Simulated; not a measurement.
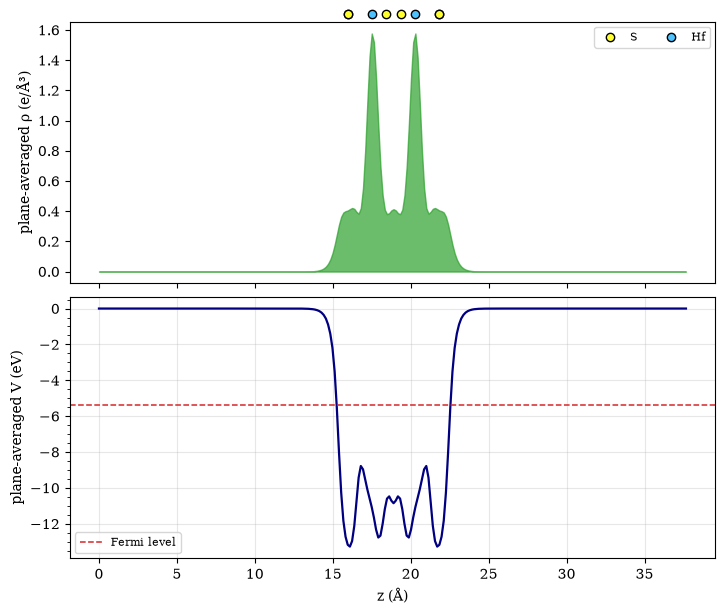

Figure 1: HfS3 (slab). Plane average of the electrostatic potential (local pseudopotential plus Hartree) felt by an electron and of the valence electron density across the slab. Circles mark the heights of the atoms.

These are results of DFT PBE+D3(BJ), scalar-relativistic, plane waves, PAW, not measurements.

> How far above the Fermi level of the calculation is the vacuum level?

5.4 eV. The slab has a gap, so where the Fermi level lies in it, or at its edge, is a convention, and this isn't a work function in the metallic sense.

> How thick is the slab, and how wide the vacuum?

The outermost nuclei are 5.9 Å apart, in 6 atomic planes; the rest of the cell's height, 31.9 Å, is vacuum.

Cost: the PBE+D3(BJ) single point behind this (8 atoms in its input) took 89 s (wall time) on 2 threads (processor not recorded). The program was a development build.
